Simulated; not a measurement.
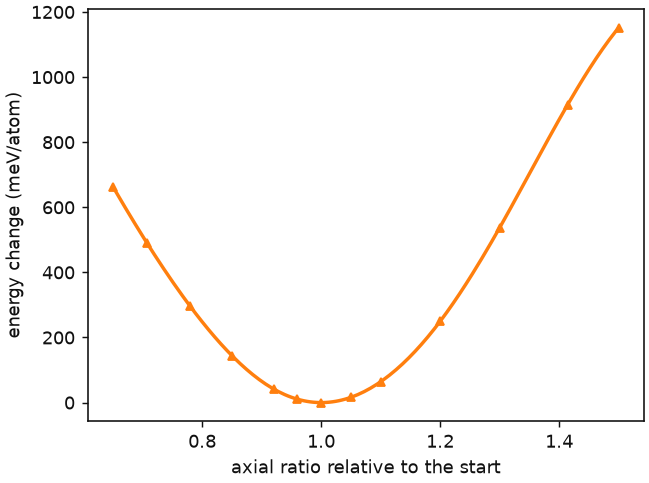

The plot gives the computed energy change against relative axial ratio for BP, space group F-43m (No. 216).

Structure:
```yaml
crystal:
  lattice:
    - [0.00000, 2.27415, 2.27415]
    - [2.27415, 0.00000, 2.27415]
    - [2.27415, 2.27415, 0.00000]
  atoms:
    - { symbol: B, position: [0.00000, 0.00000, 0.00000] }
    - { symbol: P, position: [0.75000, 0.75000, 0.75000] }
```

How it was computed, with an electronic-structure code: deformation of a crystal at fixed volume, lengths along the axis scaled against those across it, fractional coordinates fixed, by plane-wave density functional theory with PAW datasets, free energies less that of the undisturbed cell, pressure positive in compression; scalar-relativistic. Level: PBE, no spin polarisation.

wave cutoff 420 eV; k mesh 12×12×12; occupations Gaussian; smearing width 0.05 eV; k shift (0, 0, 0) (mesh steps); start relaxed; path tetragonal; axis direction (0, 0, 1) (Cartesian unit vector).

From this curve and the settings, what does the calculation give for the pressure and gap on the k mesh at the same points?

The pressure goes from −7.242 GPa at relative axial ratio 0.650 to −4.141 GPa at 1.500, not monotonically, with a high of 0.013 GPa at 1.000. The gap on the k mesh is closed at 8 of the 13 points and is largest, 1.249 eV, at 1.000.

| axial ratio relative to the start | pressure (GPa) | gap on the k mesh (eV) |
| --- | --- | --- |
| 0.650 | −7.242 | 0.000 |
| 0.707 | −4.722 | 0.000 |
| 0.780 | −2.200 | 0.000 |
| 0.850 | −0.799 | 0.000 |
| 0.920 | −0.122 | 0.042 |
| 0.960 | −0.016 | 0.648 |
| 1.000 | 0.013 | 1.249 |
| 1.050 | −0.017 | 0.883 |
| 1.100 | −0.074 | 0.531 |
| 1.200 | −0.189 | 0.000 |
| 1.300 | −0.549 | 0.000 |
| 1.414 | −1.681 | 0.000 |
| 1.500 | −4.141 | 0.000 |

Note: gap closes along the scan on a mesh chosen for the insulator.

Timing: 13 of the runs behind this (PBE single point; inputs of 2 atoms) needed 2.3 to 4.3 s of wall time each (median 3.3 s), on one thread of Arm Neoverse V2. Launch command: `dft run input.yaml --threads 1 --pin off --max-ram 2560MiB --backend cpu --events-out ev --progress --plain --runs-dir out`. The hosts were shared, so the times are rough. The program was a development build.
